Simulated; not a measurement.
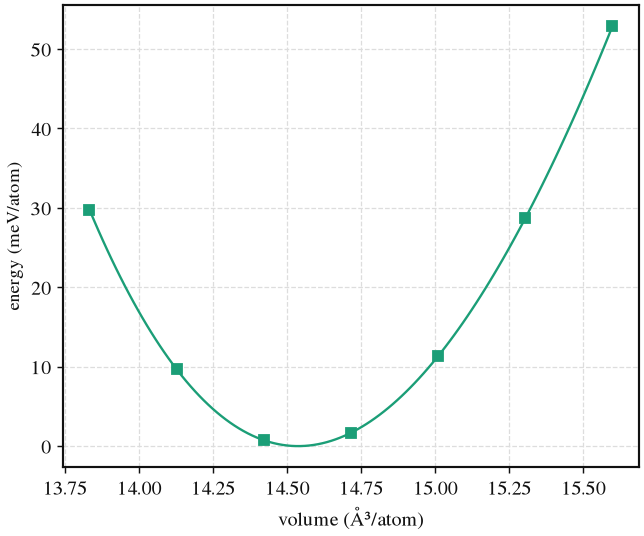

The figure shows the energy against volume.

Computed with an electronic-structure code: all-electron LAPW DFT, no spin polarisation; energies at scaled volumes of the given cell, shape and fractions fixed, counted from the fit's minimum, third-order Birch-Murnaghan fit. Level: PBEsol.

Question: For which of these solids was it computed?
A. SiTe₂, P-3m1 (No. 164)
B. AlPt₃, Pm-3m (No. 221)
C. MoSe₂, R3m (No. 160)

Answer: B, AlPt₃: energy from 0.74 meV/atom to 52.85 meV/atom, V0 14.54 Å³/atom, B0 252 GPa. The others give: SiTe₂, energy from 0.35 meV/atom to 36.14 meV/atom, V0 28.69 Å³/atom, B0 57.8 GPa; MoSe₂, energy from 0.14 meV/atom to 52.50 meV/atom, V0 21.3 Å³/atom, B0 124 GPa.

For AlPt₃, limits of the calculation: spin-orbit coupling left out, heavy elements.

For MoSe₂, limits of the calculation: the atomic fractions, and in a volume scan the shape, are frozen while scaling, which makes layered, chain and framework solids too stiff.

For SiTe₂, limits of the calculation: the atomic fractions, and in a volume scan the shape, are frozen while scaling, which makes layered, chain and framework solids too stiff.

Run times: 3 timed runs behind this (PBEsol equation of state; inputs of 3 to 4 atoms) took 41 s to 6.8 min of wall time each, on 2 threads of various AMD EPYC and Intel Xeon processors. The hosts were shared, so the times are rough. The program was a development build.
